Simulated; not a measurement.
# Al15HgO24 (charge −1): geometry relaxation (part 1 of 2)

- system: Al15HgO24 (defect cell, 40 atoms in the cell, total charge −1)
- method: DFT PBE, scalar-relativistic, plane waves, PAW, no spin polarisation

The structure derives from a Materials Project entry. It belongs to a series of runs on one base structure; here: Hg_Al, charge -1, atoms relaxed at the host's cell. Figures and captions count atoms from 1; the log counts them from 0 in places.

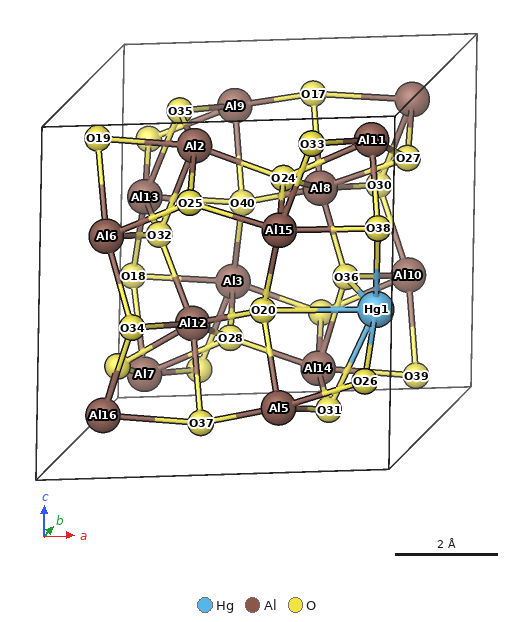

**Figure 1.** The structure as given in the input (ball-and-stick view of the cell of the calculation, seen slightly off an axis; atoms are numbered from 1 in the order of the input).

Summary

| quantity | value |
| --- | --- |
| outcome | converged |
| electrons treated | 210 |
| free energy | −35534.9613 eV |
| Fermi energy | 11.387 eV |
| gap on the k-point mesh | 4.66 eV |
| final volume | 350.43 Å³ |
| largest force (length of the vector) at the end | 0.008 eV/Å |
| hardware | 8 threads of Arm Neoverse V1, 24 GiB of memory available, shared host |
| wall time | 22 s (CPU time 2.6 min) |
| peak memory | 0.85 GiB |

Remarks

Spin–orbit coupling is left out, which matters for Hg.

The input
```yaml
crystal:
  lattice:
    - [4.8085977694, 2.7762452166, -4.3749119519]
    - [0.0, -5.5524904332, -4.3749119519]
    - [-4.8085977694, 2.7762452166, -4.3749119519]
  atoms:
    - { symbol: Hg, position: [0.8703258896, 0.3703258896, 0.3703258896] }
    - { symbol: Al, position: [0.3524681299, 0.3526752125, 0.8540381891] }
    - { symbol: Al, position: [0.3540381891, 0.8524681299, 0.3526752125] }
    - { symbol: Al, position: [0.8526752125, 0.8540381891, 0.8524681299] }
    - { symbol: Al, position: [0.6499435964, 0.1499435964, 0.1499435964] }
    - { symbol: Al, position: [0.1549902432, 0.1424139512, 0.6527747553] }
    - { symbol: Al, position: [0.1527747553, 0.6549902432, 0.1424139512] }
    - { symbol: Al, position: [0.6424139512, 0.6527747553, 0.6549902432] }
    - { symbol: Al, position: [0.3509324851, 0.8509324851, 0.8509324851] }
    - { symbol: Al, position: [0.8501667995, 0.8556502491, 0.3546877033] }
    - { symbol: Al, position: [0.8546877033, 0.3501667995, 0.8556502491] }
    - { symbol: Al, position: [0.3556502491, 0.3546877033, 0.3501667995] }
    - { symbol: Al, position: [0.1471005842, 0.6471005842, 0.6471005842] }
    - { symbol: Al, position: [0.6450475535, 0.6541364284, 0.1443880332] }
    - { symbol: Al, position: [0.6443880332, 0.1450475535, 0.6541364284] }
    - { symbol: Al, position: [0.1541364284, 0.1443880332, 0.1450475535] }
    - { symbol: O, position: [0.5951049908, 0.7513930652, 0.9006759705] }
    - { symbol: O, position: [0.0940685189, 0.745679373, 0.4017552645] }
    - { symbol: O, position: [0.1010355056, 0.2504021795, 0.9063259453] }
    - { symbol: O, position: [0.5820331431, 0.2330092057, 0.4084949676] }
    - { symbol: O, position: [0.5928848079, 0.9086740862, 0.2440782831] }
    - { symbol: O, position: [0.0976338134, 0.8992045198, 0.7530837527] }
    - { symbol: O, position: [0.1329562287, 0.4057833712, 0.2235141558] }
    - { symbol: O, position: [0.5948226478, 0.4025231531, 0.7431232471] }
    - { symbol: O, position: [0.4006759705, 0.0951049908, 0.7513930652] }
    - { symbol: O, position: [0.9084949676, 0.0820331431, 0.2330092057] }
    - { symbol: O, position: [0.9017552645, 0.5940685189, 0.745679373] }
    - { symbol: O, position: [0.4063259453, 0.6010355056, 0.2504021795] }
    - { symbol: O, position: [0.2513930652, 0.9006759705, 0.0951049908] }
    - { symbol: O, position: [0.7504021795, 0.9063259453, 0.6010355056] }
    - { symbol: O, position: [0.7330092057, 0.4084949676, 0.0820331431] }
    - { symbol: O, position: [0.245679373, 0.4017552645, 0.5940685189] }
    - { symbol: O, position: [0.7440782831, 0.0928848079, 0.9086740862] }
    - { symbol: O, position: [0.2431232471, 0.0948226478, 0.4025231531] }
    - { symbol: O, position: [0.2530837527, 0.5976338134, 0.8992045198] }
    - { symbol: O, position: [0.7235141558, 0.6329562287, 0.4057833712] }
    - { symbol: O, position: [0.4086740862, 0.2440782831, 0.0928848079] }
    - { symbol: O, position: [0.9057833712, 0.2235141558, 0.6329562287] }
    - { symbol: O, position: [0.9025231531, 0.7431232471, 0.0948226478] }
    - { symbol: O, position: [0.3992045198, 0.7530837527, 0.5976338134] }
  host:
    lattice:
      - [2.4042988847, 1.3881226083, 4.3749119519]
      - [-2.4042988847, 1.3881226083, 4.3749119519]
      - [0.0, -2.7762452166, 4.3749119519]
    atoms:
      - { symbol: Al, position: [0.1478748959, 0.1478748959, 0.1478748959] }
      - { symbol: Al, position: [0.3521251041, 0.3521251041, 0.3521251041] }
      - { symbol: Al, position: [0.6478748959, 0.6478748959, 0.6478748959] }
      - { symbol: Al, position: [0.8521251041, 0.8521251041, 0.8521251041] }
      - { symbol: O, position: [0.9438371695, 0.5561628305, 0.25] }
      - { symbol: O, position: [0.4438371695, 0.75, 0.0561628305] }
      - { symbol: O, position: [0.5561628305, 0.25, 0.9438371695] }
      - { symbol: O, position: [0.25, 0.9438371695, 0.5561628305] }
      - { symbol: O, position: [0.75, 0.0561628305, 0.4438371695] }
      - { symbol: O, position: [0.0561628305, 0.4438371695, 0.75] }
total_charge: -1
basis:
  ecutwfc: 420
  xc_grid: 2
kpoints:
  mp_grid: { grid: [2, 2, 2], shift: [0.5, 0.5, 0.5] }
hamiltonian:
  xc: pbe
scf:
  occupations: { method: gaussian, width: 0.02 }
output:
  forces: true
  stress: false
  eigenvalues: true
  charged_corrections:
    defect_position: [0.8521251, 0.3521251, 0.3521251]
    epsilon: [[10.177, 0.0, 0.0], [0.0, 10.177, 0.0], [0.0, 0.0, 12.532]]
  write_density: true
  write_potential: true
  elf: true
  volumetric_format: npy
relax:
  adjacent_minimum: "off"
  f_tol: 0.03
  max_steps: 40
```

Launch command:
```bash
dft run input.yaml --threads 8 --pin off --max-ram 16384MiB --backend cpu --events-out ev --progress --plain --runs-dir out
```

What the program printed
```
Engine: dft, aarch64-unknown-linux-gnu
Pseudopotentials: kind: paw
Pseudopotential: Hg, paw, valence charge 20, recommended cutoff 420 eV (normal), Hg.paw
Pseudopotential: Al, paw, valence charge 3, recommended cutoff 420 eV (normal), Al.paw
Pseudopotential: O, paw, valence charge 6, recommended cutoff 420 eV (normal), O.paw
Functional definition: PBE
  parameter kappa = 0.804
  parameter beta = 0.06672455060314922
  exchange = pbe_x(kappa = kappa, mu = beta*pi^2/3)
  correlation = pbe_c(beta = beta)
Crystal: 40 atoms, lattice volume = 350.426 Å³
Basis set: ecut = 420 eV, 6831 PW (Γ), exchange–correlation on 96×96×96 points (8 copies of the dense FFT grid, shifted against one another)
Bands: 145, of which v1, the nominal top of the filled ones, is band 105 counted from 1 (104 counted from 0)
Symmetry: 3 space group operations
Space group: R3 (ITA 146), of the structure as read, at distance tolerance 7.1e-5 Å
k-points: 2 of 8 (time reversal used)
Non-local potential: Hg, projectors of the file, l = 0: 3, l = 1: 2, l = 2: 2, l = 3: 1
Non-local potential: Al, projectors of the file, l = 0: 2, l = 1: 2, l = 2: 1
Non-local potential: O, projectors of the file, l = 0: 2, l = 1: 2, l = 2: 1
PAW form: soft (Blöchl's): semilocal exchange-correlation on the pseudo side does not see the compensation charge
PAW one-centre angular grid: Hg, 590 points (default); XC on 64 Gauss nodes
PAW one-centre angular grid: Al, 110 points (default); XC on 64 Gauss nodes
PAW one-centre angular grid: O, 110 points (default); XC on 64 Gauss nodes
Initial density: superposition of atomic densities (neutral atoms scaled as one to the charged cell's electrons: chi_scale 0, normalization atom), corrected by the library's trained network
Initial wavefunctions: pseudopotential atomic-orbital guess
Functional: x = pbe(κ = 0.804, μ = 0.2195149727645171), c = pbe(β = 0.06672455060314922)
SCF iter   1: F=—  HF=-35534.753645 eV  |F-HF|=—  |Δ(HF+E_count)|=         —  Δρ=1.16e-2  dr2=3.56e-1  ethr=1.77e-3  ⟨swp⟩=7.0  Hψ=1377  notcnv=0  defer=28
preconditioner: auto → Resta (q_TF=auto, 2.505 Å⁻¹)  ε∞=3.8  [insulator: Δε(μ)=4.556 eV  Ē_g=16.994 eV  σ=0.020 eV  W_gap=1.00  n_scr=86 (ndim 8)  ℏωp=28.2 eV  f_vac=0.000  D(μ)=0.00/eV (n_scr^D=0)  ε∞_Penn≈3.8]
SCF iter   2: F=—  HF=-35534.647976 eV  |F-HF|=—  |Δ(HF+E_count)|=   1.06e-1  Δρ=2.63e-3  dr2=1.52e-2  ethr=1.70e-4  ⟨swp⟩=2.5  Hψ=475  notcnv=0  defer=68
SCF iter   3: F=—  HF=-35534.649583 eV  |F-HF|=—  |Δ(HF+E_count)|=   1.61e-3  Δρ=1.15e-3  dr2=3.26e-3  ethr=7.26e-6  ⟨swp⟩=2.0  Hψ=439  notcnv=0  defer=68
SCF iter   4: F=—  HF=-35534.650337 eV  |F-HF|=—  |Δ(HF+E_count)|=   7.54e-4  Δρ=3.52e-4  dr2=3.11e-4  ethr=1.55e-6  ⟨swp⟩=2.0  Hψ=432  notcnv=0  defer=68
SCF iter   5: F=—  HF=-35534.650302 eV  |F-HF|=—  |Δ(HF+E_count)|=   3.48e-5  Δρ=1.21e-4  dr2=4.22e-5  ethr=1.48e-7  ⟨swp⟩=2.5  Hψ=410  notcnv=0  defer=68
SCF iter   6: F=-35534.650301 eV  HF=-35534.650300 eV  |F-HF|=4.15e-7  |Δ(HF+E_count)|=   2.22e-6  Δρ=4.11e-5  dr2=5.34e-6  ethr=1.07e-8  ⟨swp⟩=20.5  Hψ=2983  notcnv=0
SCF 1 converged in 6 iterations: F = -35534.650301 eV  dr2 = 5.34e-6
  greatest PAW one-centre occupation: 1.000 electrons in one spin orbital (limit 2), on the Hg atom at site 0 (counted from 0), in its partial waves of l = 1
relax step   1: F+E_penalty+E_count = -35534.65030063 eV  Δ(F+E_penalty+E_count) = +0.000e0 eV  max|allowed force component| = 1.257e0 eV/Å  Δτ_max = 0.0000 Å  (6 SCF iters, dr2 threshold 2.25e-5 eV, accepted)
Initial density: handed on by an earlier stage of this run
Initial wavefunctions: those handed on with the density
iter 1 solved again at ethr=4.92e-5 eV; its pass at ethr=3.10e-3 eV (dr2=1.03e-1 eV) is discarded
SCF iter   1: F=—  HF=-35534.894816 eV  |F-HF|=—  |Δ(HF+E_count)|=         —  Δρ=5.41e-3  dr2=1.06e-1  ethr=4.92e-5  ⟨swp⟩=2.0  Hψ=819  notcnv=0  defer=68
preconditioner: auto → Resta (q_TF=auto, 2.505 Å⁻¹)  ε∞=3.7  [insulator: Δε(μ)=4.565 eV  Ē_g=17.062 eV  σ=0.020 eV  W_gap=1.00  n_scr=86 (ndim 8)  ℏωp=28.2 eV  f_vac=0.000  D(μ)=0.00/eV (n_scr^D=0)  ε∞_Penn≈3.7]
SCF iter   2: F=—  HF=-35534.861542 eV  |F-HF|=—  |Δ(HF+E_count)|=   3.33e-2  Δρ=2.28e-3  dr2=1.57e-2  ethr=4.92e-5  ⟨swp⟩=2.5  Hψ=445  notcnv=0  defer=68
SCF iter   3: F=—  HF=-35534.857368 eV  |F-HF|=—  |Δ(HF+E_count)|=   4.17e-3  Δρ=4.93e-4  dr2=6.44e-4  ethr=7.45e-6  ⟨swp⟩=2.5  Hψ=476  notcnv=0  defer=68
SCF iter   4: F=—  HF=-35534.857306 eV  |F-HF|=—  |Δ(HF+E_count)|=   6.17e-5  Δρ=2.43e-4  dr2=1.31e-4  ethr=3.07e-7  ⟨swp⟩=2.0  Hψ=431  notcnv=0  defer=68
SCF iter   5: F=-35534.857285 eV  HF=-35534.857288 eV  |F-HF|=2.98e-6  |Δ(HF+E_count)|=   1.85e-5  Δρ=6.31e-5  dr2=1.06e-5  ethr=4.70e-8  ⟨swp⟩=18.0  Hψ=2612  notcnv=0
SCF 2 converged in 5 iterations: F = -35534.857285 eV  dr2 = 1.06e-5
relax step   2: F+E_penalty+E_count = -35534.85728486 eV  Δ(F+E_penalty+E_count) = -2.070e-1 eV  max|allowed force component| = 5.277e-1 eV/Å  Δτ_max = 0.0742 Å  (5 SCF iters, dr2 threshold 9.88e-5 eV, accepted)
SCF iter   1: F=—  HF=-35534.958996 eV  |F-HF|=—  |Δ(HF+E_count)|=         —  Δρ=4.99e-3  dr2=8.91e-2  ethr=4.28e-4  ⟨swp⟩=4.5  Hψ=619  notcnv=0  defer=68
preconditioner: auto → Resta (q_TF=auto, 2.505 Å⁻¹)  ε∞=3.7  [insulator: Δε(μ)=4.567 eV  Ē_g=17.067 eV  σ=0.020 eV  W_gap=1.00  n_scr=86 (ndim 8)  ℏωp=28.2 eV  f_vac=0.000  D(μ)=0.00/eV (n_scr^D=0)  ε∞_Penn≈3.7]
SCF iter   2: F=—  HF=-35534.930932 eV  |F-HF|=—  |Δ(HF+E_count)|=   2.81e-2  Δρ=2.16e-3  dr2=1.37e-2  ethr=4.24e-5  ⟨swp⟩=2.5  Hψ=554  notcnv=0  defer=68
SCF iter   3: F=—  HF=-35534.927609 eV  |F-HF|=—  |Δ(HF+E_count)|=   3.32e-3  Δρ=4.84e-4  dr2=5.94e-4  ethr=6.54e-6  ⟨swp⟩=2.5  Hψ=442  notcnv=0  defer=68
SCF iter   4: F=—  HF=-35534.927561 eV  |F-HF|=—  |Δ(HF+E_count)|=   4.78e-5  Δρ=2.35e-4  dr2=1.44e-4  ethr=2.83e-7  ⟨swp⟩=2.0  Hψ=382  notcnv=0  defer=68
SCF iter   5: F=-35534.927536 eV  HF=-35534.927541 eV  |F-HF|=4.31e-6  |Δ(HF+E_count)|=   2.08e-5  Δρ=6.45e-5  dr2=1.29e-5  ethr=8.29e-9  ⟨swp⟩=18.0  Hψ=2710  notcnv=0
SCF 3 converged in 5 iterations: F = -35534.927536 eV  dr2 = 1.29e-5
relax step   3: F+E_penalty+E_count = -35534.92753632 eV  Δ(F+E_penalty+E_count) = -7.025e-2 eV  max|allowed force component| = 2.743e-1 eV/Å  Δτ_max = 0.0726 Å  (5 SCF iters, dr2 threshold 1.74e-5 eV, accepted)
SCF iter   1: F=—  HF=-35535.018919 eV  |F-HF|=—  |Δ(HF+E_count)|=         —  Δρ=8.38e-3  dr2=2.40e-1  ethr=1.52e-3  ⟨swp⟩=4.0  Hψ=648  notcnv=0  defer=68
preconditioner: auto → Resta (q_TF=auto, 2.505 Å⁻¹)  ε∞=3.7  [insulator: Δε(μ)=4.704 eV  Ē_g=17.063 eV  σ=0.020 eV  W_gap=1.00  n_scr=86 (ndim 8)  ℏωp=28.2 eV  f_vac=0.000  D(μ)=0.00/eV (n_scr^D=0)  ε∞_Penn≈3.7]
SCF iter   2: F=—  HF=-35534.942486 eV  |F-HF|=—  |Δ(HF+E_count)|=   7.64e-2  Δρ=3.75e-3  dr2=3.97e-2  ethr=1.14e-4  ⟨swp⟩=2.0  Hψ=550  notcnv=0  defer=68
SCF iter   3: F=—  HF=-35534.930625 eV  |F-HF|=—  |Δ(HF+E_count)|=   1.19e-2  Δρ=8.49e-4  dr2=1.80e-3  ethr=1.89e-5  ⟨swp⟩=2.5  Hψ=443  notcnv=0  defer=68
SCF iter   4: F=—  HF=-35534.931179 eV  |F-HF|=—  |Δ(HF+E_count)|=   5.54e-4  Δρ=4.10e-4  dr2=3.78e-4  ethr=8.58e-7  ⟨swp⟩=2.0  Hψ=386  notcnv=0  defer=68
SCF iter   5: F=-35534.931124 eV  HF=-35534.931122 eV  |F-HF|=1.35e-6  |Δ(HF+E_count)|=   5.69e-5  Δρ=5.56e-5  dr2=8.44e-6  ethr=6.32e-9  ⟨swp⟩=20.5  Hψ=2756  notcnv=0
SCF 4 converged in 5 iterations: F = -35534.931124 eV  dr2 = 8.44e-6
relax step   4: F+E_penalty+E_count = -35534.93112381 eV  Δ(F+E_penalty+E_count) = -3.587e-3 eV  max|allowed force component| = 2.894e-1 eV/Å  Δτ_max = 0.1167 Å  (5 SCF iters, dr2 threshold 1.33e-5 eV, accepted)
SCF iter   1: F=—  HF=-35534.971758 eV  |F-HF|=—  |Δ(HF+E_count)|=         —  Δρ=3.15e-3  dr2=3.47e-2  ethr=1.75e-4  ⟨swp⟩=3.5  Hψ=572  notcnv=0  defer=68
preconditioner: auto → Resta (q_TF=auto, 2.505 Å⁻¹)  ε∞=3.7  [insulator: Δε(μ)=4.670 eV  Ē_g=17.071 eV  σ=0.020 eV  W_gap=1.00  n_scr=86 (ndim 8)  ℏωp=28.2 eV  f_vac=0.000  D(μ)=0.00/eV (n_scr^D=0)  ε∞_Penn≈3.7]
SCF iter   2: F=—  HF=-35534.960974 eV  |F-HF|=—  |Δ(HF+E_count)|=   1.08e-2  Δρ=1.43e-3  dr2=6.36e-3  ethr=1.65e-5  ⟨swp⟩=2.0  Hψ=547  notcnv=0  defer=68
SCF iter   3: F=—  HF=-35534.959718 eV  |F-HF|=—  |Δ(HF+E_count)|=   1.26e-3  Δρ=2.51e-4  dr2=2.16e-4  ethr=3.03e-6  ⟨swp⟩=2.0  Hψ=439  notcnv=0  defer=68
SCF iter   4: F=—  HF=-35534.959694 eV  |F-HF|=—  |Δ(HF+E_count)|=   2.44e-5  Δρ=1.43e-4  dr2=4.91e-5  ethr=1.03e-7  ⟨swp⟩=2.0  Hψ=376  notcnv=0  defer=68
SCF iter   5: F=-35534.959681 eV  HF=-35534.959682 eV  |F-HF|=1.23e-6  |Δ(HF+E_count)|=   1.17e-5  Δρ=3.13e-5  dr2=3.11e-6  ethr=1.08e-8  ⟨swp⟩=20.5  Hψ=2891  notcnv=0
SCF 5 converged in 5 iterations: F = -35534.959681 eV  dr2 = 3.11e-6
relax step   5: F+E_penalty+E_count = -35534.95968097 eV  Δ(F+E_penalty+E_count) = -2.856e-2 eV  max|allowed force component| = 1.141e-1 eV/Å  Δτ_max = 0.0408 Å  (5 SCF iters, dr2 threshold 2.26e-5 eV, accepted)
SCF iter   1: F=—  HF=-35534.960763 eV  |F-HF|=—  |Δ(HF+E_count)|=         —  Δρ=4.67e-4  dr2=6.72e-4  ethr=6.93e-6  ⟨swp⟩=2.5  Hψ=563  notcnv=0  defer=68
preconditioner: auto → Resta (q_TF=auto, 2.505 Å⁻¹)  ε∞=3.7  [insulator: Δε(μ)=4.662 eV  Ē_g=17.067 eV  σ=0.020 eV  W_gap=1.00  n_scr=86 (ndim 8)  ℏωp=28.2 eV  f_vac=0.000  D(μ)=0.00/eV (n_scr^D=0)  ε∞_Penn≈3.7]
SCF iter   2: F=—  HF=-35534.961393 eV  |F-HF|=—  |Δ(HF+E_count)|=   6.30e-4  Δρ=2.26e-4  dr2=1.60e-4  ethr=3.20e-7  ⟨swp⟩=2.5  Hψ=539  notcnv=0  defer=68
SCF iter   3: F=—  HF=-35534.961352 eV  |F-HF|=—  |Δ(HF+E_count)|=   4.08e-5  Δρ=8.16e-5  dr2=1.53e-5  ethr=7.61e-8  ⟨swp⟩=2.0  Hψ=376  notcnv=0  defer=68
SCF iter   4: F=-35534.961348 eV  HF=-35534.961349 eV  |F-HF|=4.95e-7  |Δ(HF+E_count)|=   2.91e-6  Δρ=2.14e-5  dr2=1.47e-6  ethr=9.65e-10  ⟨swp⟩=16.0  Hψ=2418  notcnv=0
SCF 6 converged in 4 iterations: F = -35534.961348 eV  dr2 = 1.47e-6
relax step   6: F+E_penalty+E_count = -35534.96134835 eV  Δ(F+E_penalty+E_count) = -1.667e-3 eV  max|allowed force component| = 6.747e-3 eV/Å  Δτ_max = 0.0050 Å  (4 SCF iters, dr2 threshold 2.03e-6 eV, accepted)
iter 1 solved again at ethr=7.55e-10 eV; its pass at ethr=3.10e-3 eV (dr2=1.59e-6 eV) is discarded
SCF iter   1: F=—  HF=-35534.961023 eV  |F-HF|=—  |Δ(HF+E_count)|=         —  Δρ=2.28e-5  dr2=1.61e-6  ethr=7.55e-10  ⟨swp⟩=1.0  Hψ=684  notcnv=0
preconditioner: auto → Resta (q_TF=auto, 2.505 Å⁻¹)  ε∞=3.7  [insulator: Δε(μ)=4.663 eV  Ē_g=17.067 eV  σ=0.020 eV  W_gap=1.00  n_scr=86 (ndim 8)  ℏωp=28.2 eV  f_vac=0.000  D(μ)=0.00/eV (n_scr^D=0)  ε∞_Penn≈3.7]
SCF iter   2: F=—  HF=-35534.961349 eV  |F-HF|=—  |Δ(HF+E_count)|=   3.26e-4  Δρ=1.25e-5  dr2=4.74e-7  ethr=7.55e-10  ⟨swp⟩=2.0  Hψ=424  notcnv=0
SCF iter   3: F=—  HF=-35534.961349 eV  |F-HF|=—  |Δ(HF+E_count)|=   3.47e-8  Δρ=5.60e-6  dr2=1.19e-7  ethr=2.26e-10  ⟨swp⟩=2.5  Hψ=380  notcnv=0
SCF iter   4: F=-35534.961349 eV  HF=-35534.961349 eV  |F-HF|=7.57e-10  |Δ(HF+E_count)|=   4.73e-9  Δρ=1.40e-6  dr2=4.10e-9  ethr=4.76e-11  ⟨swp⟩=8.0  Hψ=1490  notcnv=0
SCF 7 converged in 4 iterations: F = -35534.961349 eV  dr2 = 4.10e-9
relax step   7: F+E_penalty+E_count = -35534.96134881 eV  Δ(F+E_penalty+E_count) = -4.596e-7 eV  max|allowed force component| = 6.913e-3 eV/Å  Δτ_max = 0.0000 Å  (4 SCF iters, accepted)
```

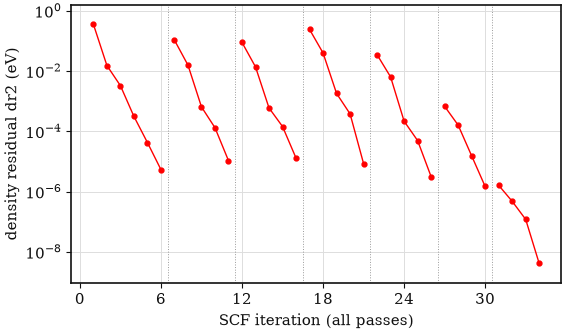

**Figure 2.** Convergence of the self-consistent field: density residual dr2 against the SCF iteration. The dotted lines part the SCF passes of the relaxation: geometry steps, rejected trials and re-solves on a re-selected basis. The 7 passes take 4 to 6 iterations each, 34 in all.

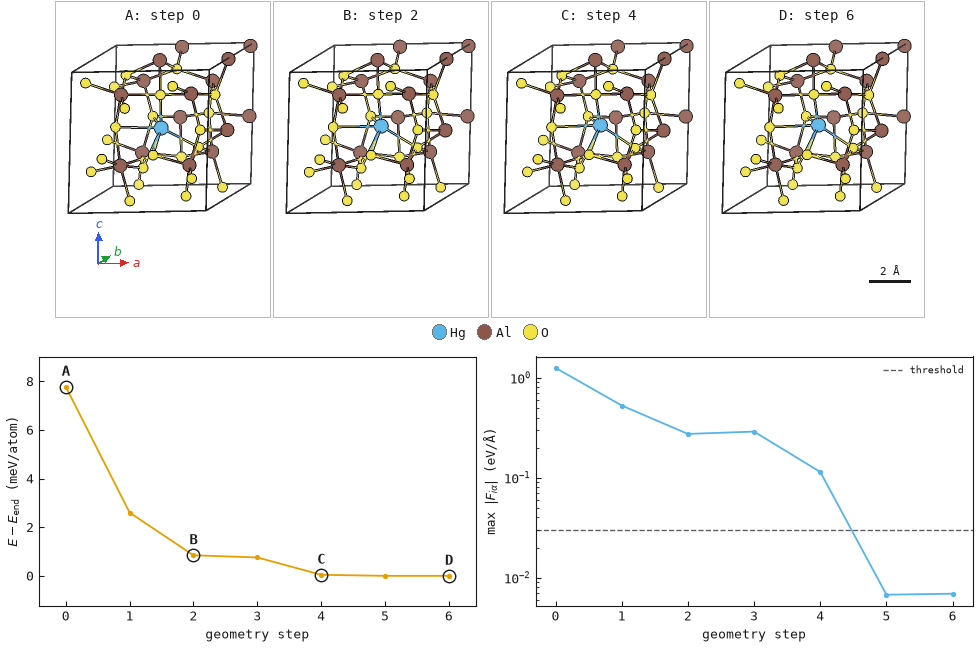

**Figure 3.** Frames of the relaxation (ball-and-stick view of the cell of the calculation (origin shifted), seen slightly off an axis) above the curves, on which the letters mark them (the first geometry is step 0 here and step 1 in the log).

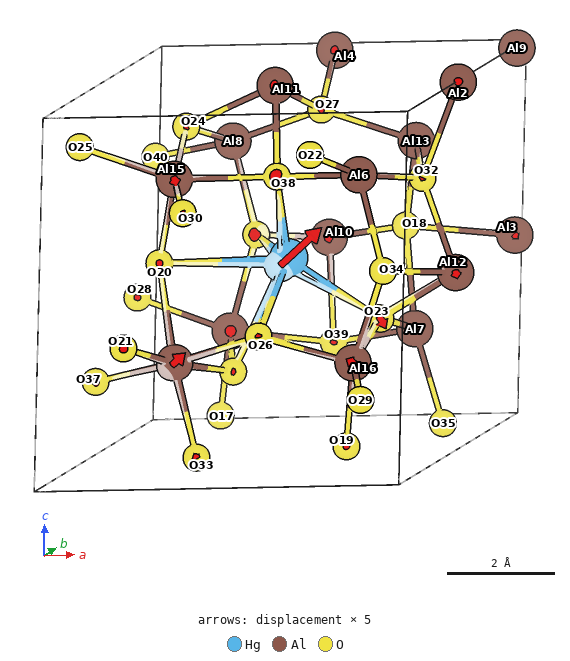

**Figure 4.** Start (faint) and end (solid) with the displacements as red arrows, magnified 5 times (ball-and-stick view of the cell of the calculation (origin shifted), seen slightly off an axis). Hg1 moves most: 0.23 Å. By element the largest moves are Hg 0.23 Å, Al 0.08 Å, O 0.06 Å. The lattice vectors keep their values. Distances before and after: Hg1–O20 2.311 → 2.475 Å, Al14–O21 1.980 → 2.034 Å, Al5–O20 1.976 → 1.933 Å, Al2–O32 2.035 → 2.073 Å. Among the angles that change: O20–Hg1–O23 150.9° → 140.8°, O23–Hg1–O36 110.4° → 116.0°, Hg1–O23–Al12 119.8° → 114.2°. The energy falls by 7.8 meV per atom in 6 geometry steps. The largest force component goes from 1.3 to 0.0069 eV/Å. (Atoms are counted from 1 in the order of the input.)
